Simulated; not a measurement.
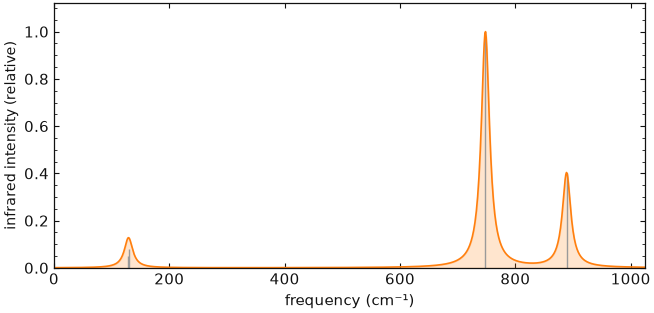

How it was computed, with an electronic-structure code: perturbation theory at the zone centre of a relaxed insulator, optical modes (intensities summed over a level), dielectric tensors and Born charges, a negative frequency is imaginary, spin-unpolarised plane waves. Level: PBEsol.

periodic directions 3; potentials PAW; wave cutoff 420 eV; k mesh 6×6×4.

Structure:
```xyz
6
Lattice="4.3406 0.0000 0.0000 0.0000 4.3406 0.0000 0.0000 0.0000 7.0693" Properties=species:S:1:pos:R:3 pbc="T T T"
Ba    0.0000    2.1703    1.4716
Ba    2.1703    0.0000    5.5977
H     0.0000    0.0000    0.0000
H     2.1703    2.1703    0.0000
Cl    0.0000    2.1703    4.6478
Cl    2.1703    0.0000    2.4215
```

Caption: Infrared spectrum of the zone-centre phonons for BaHCl, space group P4/nmm (No. 129). Lines are broadened by Lorentzians of 18 cm⁻¹ full width; the spectrum is scaled to its strongest line. These are zero-field (TO) frequencies; inactive modes don't show.

The strongest infrared line is at 748.1 cm⁻¹, followed by 888.9 (40 % of it) and 129.4 (8 % of it).

Note: empty bands loosely converged; reference bands not vouched for.

Run time: the PBEsol phonon run behind this took 77 s of wall time on one NVIDIA H100 GPU, with 2 threads of AMD EPYC 7R13 (Zen 3). The host was shared, and the program was a development build.
